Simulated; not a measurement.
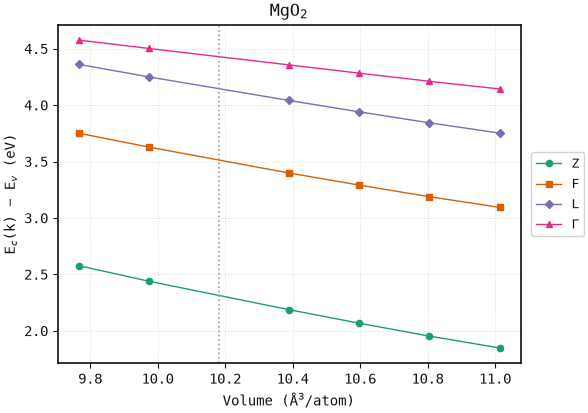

Lowest conduction level at each named k point, counted from the valence-band top at Z. In reduced coordinates of the cell that was run, Z is (0.5, 0.5, 0.5), F is (0.5, 0.5, 0) and L is (0.5, 0, 0). One run is left out (dotted line).

System: MgO2, space group R-3m (No. 166), 3 atoms in the primitive cell. The cell is scaled at fixed shape and fractional positions. At 10.39 Å³/atom, a = 3.210 Å, c = 10.482 Å (hexagonal axes). Computed with an electronic-structure code: LDA, built-in PAW, no spin polarisation, no spin-orbit coupling, 10×10×10 k mesh, 420 eV cutoff, Fermi-Dirac smearing of 0.05 eV.

| volume | Z (eV) | F (eV) | L (eV) | Γ (eV) |
| --- | --- | --- | --- | --- |
| 9.77 Å³/atom | 2.58 | 3.75 | 4.36 | 4.58 |
| 9.97 Å³/atom | 2.44 | 3.63 | 4.25 | 4.50 |
| 10.39 Å³/atom | 2.19 | 3.40 | 4.04 | 4.36 |
| 10.60 Å³/atom | 2.07 | 3.29 | 3.94 | 4.28 |
| 10.81 Å³/atom | 1.95 | 3.19 | 3.84 | 4.21 |
| 11.01 Å³/atom | 1.85 | 3.09 | 3.75 | 4.14 |

> Estimate the values at 10.18 Å³/atom.

Fits through the other points against the logarithm of the volume give 2.32 eV at Z, 3.52 eV at F, 4.15 eV at L and 4.43 eV at Γ (straight lines). The run itself gives 2.31, 3.51, 4.14 and 4.43 eV, within 0.01 eV of the estimates.

The PAW data sets were made with another functional. LDA, GGA and most meta-GGA functionals understate gaps. The cell comes from a database of computed structures, and whether it is the stable form of this composition wasn't checked.

Wall time of the runs with 3 atoms in the input: LDA single point (6 runs), 1.2 to 1.8 s each on 2 threads of AMD EPYC 7R43 (Zen 3); LDA band structure, 4.5 s on one thread of Intel Xeon at 2.3 GHz. Launch command of the longest: `dft run input.yaml --threads 1 --pin off --max-ram 3584MiB --backend cpu --events-out ev --progress --plain --runs-dir out`. This isn't a like-for-like benchmark. The hosts were shared, and the program was a development build.
